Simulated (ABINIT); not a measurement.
**MnSe: hubbard response calculation (part 1 of 4)**

The run: hubbard response calculation of MnSe (P6₃/mmc, 4 atoms in the cell). Method and program: Kohn-Sham DFT of a periodic cell, LDA-PZ, DFT+U, JTH PAW LDA v2.0, spin-polarised (ABINIT 10.8.3).

The structure derives from a Materials Project entry.

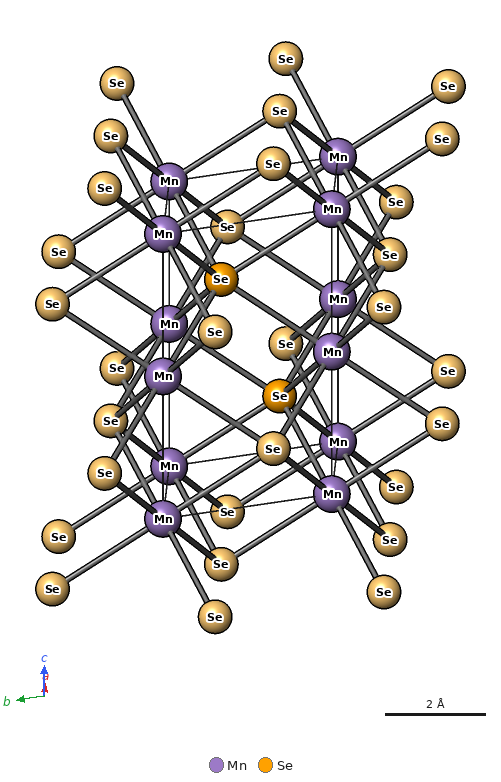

**Figure 1.** The structure as given in the input (ball-and-stick view of the cell of the calculation, seen at an oblique angle; neighbours outside the cell are drawn fainter). An atom can appear more than once, as a periodic image. Near neighbours in the periodic cell (some may lie outside the picture): Mn has 6 Se at 2.68 Å; Se has 6 Mn at 2.68 Å.

Input file
```
# Datasets
ndtset 3

# Pseudopotentials
pp_dirpath "./"
pseudos "Mn.LDA_PW-JTH.xml, Se.LDA_PW-JTH.xml"

# Structure
acell 3*1.0
rprim
     7.2931519351     0.0000000000     0.0000000000
    -3.6465759674     6.3160548494     0.0000000000
     0.0000000000     0.0000000000    11.2862210937
ntypat 2
znucl 25 34
natom 4
typat 1 1 2 2
xred
            0.0            0.0            1/2
            0.0            0.0            0.0
            1/3            2/3            3/4
            2/3            1/3            1/4

# Plane-wave basis
ecut 26.0
pawecutdg 48.0

# k points
kptopt 2
ngkpt 4 4 2
nshiftk 1
shiftk 0.0 0.0 0.0

# Exchange and correlation
ixc -1009

# Bands and occupations
nband 28
occopt 3
tsmear 0.00183747

# Spin
nsppol 2
spinat
     0.0000000000     0.0000000000     4.0000000000
     0.0000000000     0.0000000000    -4.0000000000
     0.0000000000     0.0000000000     0.0000000000
     0.0000000000     0.0000000000     0.0000000000
nsym 1

# DFT+U
usepawu 1
lpawu 2 -1
upawu 2.0 0.0 eV
jpawu 0.0 0.0 eV
dmatpuopt 2

# SCF cycle
nstep 120
tolvrs 1.0e-9

# Output
prteig 0
prtebands 0
prtden 0
prtwf 0

# Linear response
irdwfk 1
macro_uj 4
pawujat 1
pawujv1 -0.1 eV
pawujv2 0.05 eV
pawujv3 0.1 eV
```

File gs.abi
```
# Pseudopotentials
pp_dirpath "./"
pseudos "Mn.LDA_PW-JTH.xml, Se.LDA_PW-JTH.xml"

# Structure
acell 3*1.0
rprim
     7.2931519351     0.0000000000     0.0000000000
    -3.6465759674     6.3160548494     0.0000000000
     0.0000000000     0.0000000000    11.2862210937
ntypat 2
znucl 25 34
natom 4
typat 1 1 2 2
xred
            0.0            0.0            1/2
            0.0            0.0            0.0
            1/3            2/3            3/4
            2/3            1/3            1/4

# Plane-wave basis
ecut 26.0
pawecutdg 48.0

# k points
kptopt 2
ngkpt 4 4 2
nshiftk 1
shiftk 0.0 0.0 0.0

# Exchange and correlation
ixc -1009

# Bands and occupations
nband 28
occopt 3
tsmear 0.00183747

# Spin
nsppol 2
spinat
     0.0000000000     0.0000000000     4.0000000000
     0.0000000000     0.0000000000    -4.0000000000
     0.0000000000     0.0000000000     0.0000000000
     0.0000000000     0.0000000000     0.0000000000
nsym 1

# DFT+U
usepawu 1
lpawu 2 -1
upawu 2.0 0.0 eV
jpawu 0.0 0.0 eV
dmatpuopt 2

# SCF cycle
nstep 120
tolvrs 1.0e-9

# Output
prteig 0
prtebands 0
prtden 0
```

Launch command:
```bash
abinit gs.abi > log 2>&1
ln -s gso_WFK runi_DS1_WFK
ln -s gso_WFK runi_DS2_WFK
ln -s gso_WFK runi_DS3_WFK
abinit run.abi > log 2>&1
lruj runo_DS1_LRUJ.nc runo_DS2_LRUJ.nc runo_DS3_LRUJ.nc > lruj.log 2>&1
```

Log
```
.Version 10.8.3 of ABINIT
 DATASET    1 : space group P1 (#  1); Bravais aP (primitive triclinic)
================================================================================
 Values of the parameters that define the memory need for DATASET  1.
     intxc =       0    ionmov =       0      iscf =      17    lmnmax =      18
     lnmax =       6     mgfft =      54  mpssoang =       3    mqgrid =    3520
     natom =       4  nloc_mem =       2    nspden =       2   nspinor =       1
    nsppol =       2      nsym =       1    n1xccc =       1    ntypat =       2
    occopt =       3   xclevel =       1
       mpw =        3296          nfft =       69984          nkpt =          20
 PAW method is used; the additional fine FFT grid is defined by:
   mgfftf=        72    nfftf =    165888
================================================================================
================================================================================

 DATASET    2 : space group P1 (#  1); Bravais aP (primitive triclinic)
================================================================================
 Values of the parameters that define the memory need for DATASET  2.
     intxc =       0    ionmov =       0      iscf =      17    lmnmax =      18
     lnmax =       6     mgfft =      54  mpssoang =       3    mqgrid =    3520
     natom =       4  nloc_mem =       2    nspden =       2   nspinor =       1
    nsppol =       2      nsym =       1    n1xccc =       1    ntypat =       2
    occopt =       3   xclevel =       1
       mpw =        3296          nfft =       69984          nkpt =          20
 PAW method is used; the additional fine FFT grid is defined by:
   mgfftf=        72    nfftf =    165888
================================================================================
================================================================================

 DATASET    3 : space group P1 (#  1); Bravais aP (primitive triclinic)
================================================================================
 Values of the parameters that define the memory need for DATASET  3.
     intxc =       0    ionmov =       0      iscf =      17    lmnmax =      18
     lnmax =       6     mgfft =      54  mpssoang =       3    mqgrid =    3520
     natom =       4  nloc_mem =       2    nspden =       2   nspinor =       1
    nsppol =       2      nsym =       1    n1xccc =       1    ntypat =       2
    occopt =       3   xclevel =       1
       mpw =        3296          nfft =       69984          nkpt =          20
 PAW method is used; the additional fine FFT grid is defined by:
   mgfftf=        72    nfftf =    165888
================================================================================
================================================================================

--------------------------------------------------------------------------------
------------- Echo of variables that govern the present computation ------------
--------------------------------------------------------------------------------
 -outvars: echo values of preprocessed input variables --------
            acell      1.0000000000E+00  1.0000000000E+00  1.0000000000E+00 Bohr
              amu      5.49380500E+01  7.89600000E+01
         atvshift1      -0.00367   -0.00367   -0.00367   -0.00367   -0.00367
                         0.00367    0.00367    0.00367    0.00367    0.00367
                         0.00000    0.00000    0.00000    0.00000    0.00000
                         0.00000    0.00000    0.00000    0.00000    0.00000
                         0.00000    0.00000    0.00000    0.00000    0.00000
                         0.00000    0.00000    0.00000    0.00000    0.00000
                         0.00000    0.00000    0.00000    0.00000    0.00000
                         0.00000    0.00000    0.00000    0.00000    0.00000
         atvshift2       0.00184    0.00184    0.00184    0.00184    0.00184
                        -0.00184   -0.00184   -0.00184   -0.00184   -0.00184
                         0.00000    0.00000    0.00000    0.00000    0.00000
                         0.00000    0.00000    0.00000    0.00000    0.00000
                         0.00000    0.00000    0.00000    0.00000    0.00000
                         0.00000    0.00000    0.00000    0.00000    0.00000
                         0.00000    0.00000    0.00000    0.00000    0.00000
                         0.00000    0.00000    0.00000    0.00000    0.00000
         atvshift3       0.00367    0.00367    0.00367    0.00367    0.00367
                        -0.00367   -0.00367   -0.00367   -0.00367   -0.00367
                         0.00000    0.00000    0.00000    0.00000    0.00000
                         0.00000    0.00000    0.00000    0.00000    0.00000
                         0.00000    0.00000    0.00000    0.00000    0.00000
                         0.00000    0.00000    0.00000    0.00000    0.00000
                         0.00000    0.00000    0.00000    0.00000    0.00000
                         0.00000    0.00000    0.00000    0.00000    0.00000
           diemix      4.50000000E-01
             ecut      2.60000000E+01 Hartree
           irdwfk           1
              ixc       -1009
           jdtset        1    2    3
           kptopt           2
         kptrlatt        4    0    0      0    4    0      0    0    2
          kptrlen      2.25724422E+01
            lpawu           2      -1
         macro_uj        4
            natom           4
            nband          28
        natvshift        5
           ndtset           3
            ngfft          36      36      54
          ngfftdg          48      48      72
             nkpt          20
           nspden           2
           nsppol           2
            nstep         120
             nsym           1
           ntypat           2
           occopt           3
        pawecutdg      4.80000000E+01 Hartree
           pawujv1    -3.6749322176E-03 Hartree
           pawujv2     1.8374661088E-03 Hartree
           pawujv3     3.6749322176E-03 Hartree
           prtden           0
        prtebands           0
           prteig           0
            prtwf           0
            rprim      7.2931519351E+00  0.0000000000E+00  0.0000000000E+00
                      -3.6465759674E+00  6.3160548494E+00  0.0000000000E+00
                       0.0000000000E+00  0.0000000000E+00  1.1286221094E+01
          spgroup           1
           spinat      0.0000000000E+00  0.0000000000E+00  4.0000000000E+00
                       0.0000000000E+00  0.0000000000E+00 -4.0000000000E+00
                       0.0000000000E+00  0.0000000000E+00  0.0000000000E+00
                       0.0000000000E+00  0.0000000000E+00  0.0000000000E+00
           tolvrs      1.00000000E-09
           tsmear      1.83747000E-03 Hartree
            typat      1  1  2  2
            upawu      7.34986444E-02  0.00000000E+00 Hartree
          usepawu           1
           useylm           1
           xangst      0.0000000000E+00  0.0000000000E+00  2.9862054980E+00
                       0.0000000000E+00  0.0000000000E+00  0.0000000000E+00
                       5.2917695548E-11  2.2282081912E+00  4.4793082470E+00
                       1.9296848986E+00  1.1141040956E+00  1.4931027490E+00
            xcart      0.0000000000E+00  0.0000000000E+00  5.6431105468E+00
                       0.0000000000E+00  0.0000000000E+00  0.0000000000E+00
                       9.9999951800E-11  4.2107032329E+00  8.4646658203E+00
                       3.6465759676E+00  2.1053516165E+00  2.8215552734E+00
             xred      0.0000000000E+00  0.0000000000E+00  5.0000000000E-01
                       0.0000000000E+00  0.0000000000E+00  0.0000000000E+00
                       3.3333333333E-01  6.6666666667E-01  7.5000000000E-01
                       6.6666666667E-01  3.3333333333E-01  2.5000000000E-01
            znucl       25.00000   34.00000

================================================================================

 chkinp: Checking input parameters for consistency, jdtset=   1.

 chkinp: Checking input parameters for consistency, jdtset=   2.

 chkinp: Checking input parameters for consistency, jdtset=   3.

================================================================================
== DATASET  1 ==================================================================

--- !DatasetInfo
iteration_state: {dtset: 1, }
dimensions: {natom: 4, nkpt: 20, mband: 28, nsppol: 2, nspinor: 1, nspden: 2, mpw: 3296, }
cutoff_energies: {ecut:  26.0, pawecutdg:  48.0, }
electrons: {nelect:   4.20000000E+01, charge:   0.00000000E+00, occopt:   3.00000000E+00, tsmear:   1.83747000E-03, }
meta: {optdriver: 0, ionmov: 0, optcell: 0, iscf: 17, paral_kgb: 0, }
...

 Real(R)+Recip(G) space primitive vectors, cartesian coordinates (Bohr,Bohr^-1):
 R(1)=  7.2931519  0.0000000  0.0000000  G(1)=  0.1371149  0.0791633  0.0000000
 R(2)= -3.6465760  6.3160548  0.0000000  G(2)=  0.0000000  0.1583267  0.0000000
 R(3)=  0.0000000  0.0000000 11.2862211  G(3)=  0.0000000  0.0000000  0.0886036
 Unit cell volume ucvol=  5.1988790E+02 bohr^3
 Angles (23,13,12)=  9.00000000E+01  9.00000000E+01  1.20000000E+02 degrees

 Coarse grid specifications (used for wave-functions):

 getcut: wavevector=  0.0000  0.0000  0.0000  ngfft=  36  36  54
         ecut(hartree)=     26.000   => boxcut(ratio)=   2.08446

 Fine grid specifications (used for densities):

 getcut: wavevector=  0.0000  0.0000  0.0000  ngfft=  48  48  72
         ecut(hartree)=     48.000   => boxcut(ratio)=   2.04549

--- Pseudopotential description ------------------------------------------------
- pspini: atom type   1  psp file is ./Mn.LDA_PW-JTH.xml
 Pseudopotential format is: paw10
 basis_size (lnmax)=  6 (lmn_size= 18), orbitals=   0   0   1   1   2   2
 Spheres core radius: rc_sph= 2.11191681
 Shapefunction is SIN type: shapef(r)=[sin(pi*r/rshp)/(pi*r/rshp)]**2
 Radius for shape functions =  1.80270168
 Compensation charge density is not taken into account in XC energy/potential

- pspini: atom type   2  psp file is ./Se.LDA_PW-JTH.xml
 Pseudopotential format is: paw10
 basis_size (lnmax)=  4 (lmn_size=  8), orbitals=   0   0   1   1
 Spheres core radius: rc_sph= 2.21132333
 Shapefunction is BESSEL type: shapef(r,l)=aa(1,l)*jl(q(1,l)*r)+aa(2,l)*jl(q(2,l)*r)
 Radius for shape functions =  2.00656599
 Compensation charge density is not taken into account in XC energy/potential

   5.04174402E+03                                ecore*ucvol(ha*bohr**3)
--------------------------------------------------------------------------------

-inwffil : will read wavefunctions from disk file runi_DS1_WFK

 ******************************************
 DFT+U Method used: FLL
 ******************************************

================================================================================

--- !BeginCycle
iteration_state: {dtset: 1, }
solver: {iscf: 17, nstep: 120, nline: 4, wfoptalg: 10, }
tolerances: {tolvrs: 1.00E-09, }
...

     iter   Etot(hartree)      deltaE(h)  residm     nres2   difmagsph maxmagsph
 ETOT  1  -229.16464187717    -2.292E+02 5.667E-06 2.061E-03 4.125E+00 4.125E+00
 ETOT  2  -229.16464339426    -1.517E-06 7.788E-07 1.294E-03 4.542E-04 4.125E+00
 ETOT  3  -229.16464491252    -1.518E-06 4.362E-07 2.925E-04 1.227E-03 4.127E+00
 ETOT  4  -229.16464473818     1.743E-07 2.785E-07 7.599E-05 2.572E-04 4.127E+00
 ETOT  5  -229.16464518498    -4.468E-07 6.726E-08 3.981E-05 1.786E-04 4.127E+00
 ETOT  6  -229.16464539940    -2.144E-07 3.247E-08 1.709E-05 9.560E-05 4.127E+00
 ETOT  7  -229.16464554668    -1.473E-07 3.461E-08 6.241E-06 8.825E-05 4.127E+00
 ETOT  8  -229.16464559802    -5.135E-08 1.376E-08 4.011E-06 3.661E-05 4.127E+00
 ETOT  9  -229.16464565507    -5.705E-08 1.868E-08 4.253E-07 6.582E-05 4.127E+00
 ETOT 10  -229.16464565914    -4.072E-09 7.578E-09 2.240E-07 7.473E-06 4.127E+00
 ETOT 11  -229.16464566244    -3.303E-09 7.930E-09 1.271E-08 7.827E-06 4.127E+00
 ETOT 12  -229.16464566252    -7.759E-11 3.097E-09 4.788E-09 3.056E-06 4.127E+00
 ETOT 13  -229.16464566257    -4.741E-11 2.656E-09 1.441E-09 1.895E-06 4.127E+00
 ETOT 14  -229.16464566258    -8.441E-12 1.224E-09 3.812E-10 1.375E-06 4.127E+00

 At SCF step   14       nres2   =  3.81E-10 < tolvrs=  1.00E-09 =>converged.

 Cartesian components of stress tensor (hartree/bohr^3)
  sigma(1 1)=  1.48325413E-04  sigma(3 2)=  2.29966882E-13
  sigma(2 2)=  1.48325412E-04  sigma(3 1)=  2.91136396E-12
  sigma(3 3)=  3.66477229E-05  sigma(2 1)=  4.51202147E-14

--- !ResultsGS
iteration_state: {dtset: 1, }
comment   : Summary of ground state results
lattice_vectors:
- [  7.2931519,   0.0000000,   0.0000000, ]
- [ -3.6465760,   6.3160548,   0.0000000, ]
- [  0.0000000,   0.0000000,  11.2862211, ]
lattice_lengths: [   7.29315,    7.29315,   11.28622, ]
lattice_angles: [ 90.000,  90.000, 120.000, ] # degrees, (23, 13, 12)
lattice_volume:   5.1988790E+02
convergence: {deltae: -8.441E-12, res2:  3.812E-10, residm:  1.224E-09, diffor: null, }
etotal    :  -2.29164646E+02
entropy   :   0.00000000E+00
fermie    :   1.49431692E-01
cartesian_stress_tensor: # hartree/bohr^3
- [  1.48325413E-04,   4.51202147E-14,   2.91136396E-12, ]
- [  4.51202147E-14,   1.48325412E-04,   2.29966882E-13, ]
- [  2.91136396E-12,   2.29966882E-13,   3.66477229E-05, ]
pressure_GPa:  -3.2687E+00
xred      :
- [  0.0000E+00,   0.0000E+00,   5.0000E-01, Mn]
- [  0.0000E+00,   0.0000E+00,   0.0000E+00, Mn]
- [  3.3333E-01,   6.6667E-01,   7.5000E-01, Se]
- [  6.6667E-01,   3.3333E-01,   2.5000E-01, Se]
cartesian_forces: # hartree/bohr
- [ -2.68330695E-10,   8.68230154E-10,   1.51060742E-11, ]
- [  1.28249785E-09,  -2.18966867E-09,   9.56055612E-11, ]
- [ -7.87760610E-10,   8.39745157E-10,   2.92918487E-04, ]
- [ -2.26406548E-10,   4.81693354E-10,  -2.92918597E-04, ]
force_length_stats: {min:   9.08874664E-10, max:   2.92918597E-04, mean:   1.46460133E-04, }
...

 Integrated electronic and magnetization densities in atomic spheres:
 ------------------------------------------------------------------------------------------------------------
 Radius=ratsph(iatom), smearing ratsm=  0.0000. Diff(up-dn)=approximate z local magnetic moment.
    Atom    Radius    up_density   dn_density  Total(up+dn)  Diff(up-dn)
    1 Mn   2.11192     8.576579     4.449519     13.026098     4.127060
    2 Mn   2.11192     4.457712     8.569465     13.027177    -4.111753
    3 Se   2.21132     2.004454     2.008023      4.012477    -0.003569
    4 Se   2.21132     2.004454     2.008023      4.012477    -0.003569
 ------------------------------------------------------------------------------------------------------------
  Sum:                17.043199    17.035030     34.078229     0.008169
 Total magnetization (from the atomic spheres):                0.008169
 Total magnetization (exact up - dn):                          0.000139

 ---------- DFT+U DATA ---------------------------------------------------

 ====== For Atom     1, occupations for correlated orbitals. lpawu =   2

 Atom   1. Occ. for lpawu and for spin  1 =   4.42990
 Atom   1. Occ. for lpawu and for spin  2 =   0.32394
 => On atom   1,  local Mag. for lpawu is       -4.105959

 == Occupation matrix for correlated orbitals:
```

Run time: a run of the ABINIT calculation behind this (4 atoms in its input) took 11 min on one thread of AMD EPYC 7R43 (Zen 3). The host was shared with other jobs.
